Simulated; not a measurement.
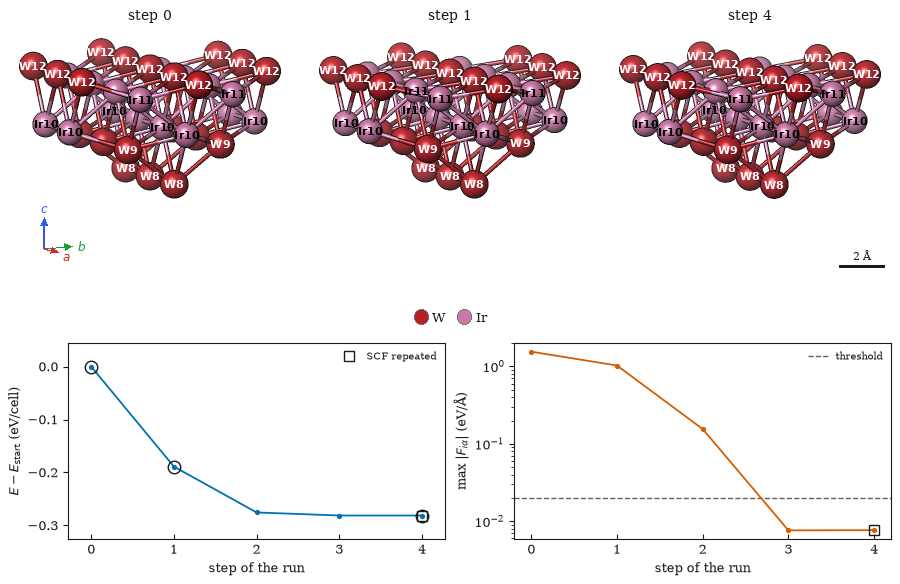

Frames of a relaxation of a slab of composition IrW (cut from the Pmma phase), marked on the history of the run. Style: ball-and-stick. Shown: the atoms within 5.8 Å of the atom that moves most (axes of the 3 × 2 repeat of the cell, outlined in the plane, without the vacuum), slightly off an axis.

The slab is the (0 0 1) face of IrW.

Computed with an electronic-structure code, DFT PBE, scalar-relativistic, plane waves, PAW. Set-up: plane-wave cutoff 420 eV; k-point mesh 12 × 8 × 1; occupations gaussian; smearing width 0.1 eV; no spin polarisation; dipole correction; atoms relaxed in a fixed cell; force threshold 0.02 eV/Å; at most 60 steps.

Q: What happens along the run?

A: The largest moves relative to the layer's centre, 0.15 Å, are those of W1 and W12. W12 goes along the normal (−c). By element the largest moves are W 0.15 Å, Ir 0.02 Å. The cell doesn't change. Near-neighbour distances that change, for instance: Ir10–W12 2.816 → 2.669 Å, Ir11–W12 2.739 → 2.699 Å, W8–Ir10 2.780 → 2.813 Å, W8–W9 2.797 → 2.812 Å. After 3 accepted moves (4 points after the start) the energy has fallen by 0.281 eV per cell of the calculation. The largest force component goes from 1.5 to 0.0077 eV/Å. 1 step only repeated the SCF at the same geometry. Cost: 5 min on 4 threads of Arm Neoverse V1, with other jobs on the host, peak memory 1.6 GiB. From step 0 to 1: W atoms move most (0.19 Å), energy −0.189 eV per cell of the calculation. From step 1 to 4: W atoms move most (0.05 Å), energy −92.4 meV per cell of the calculation.
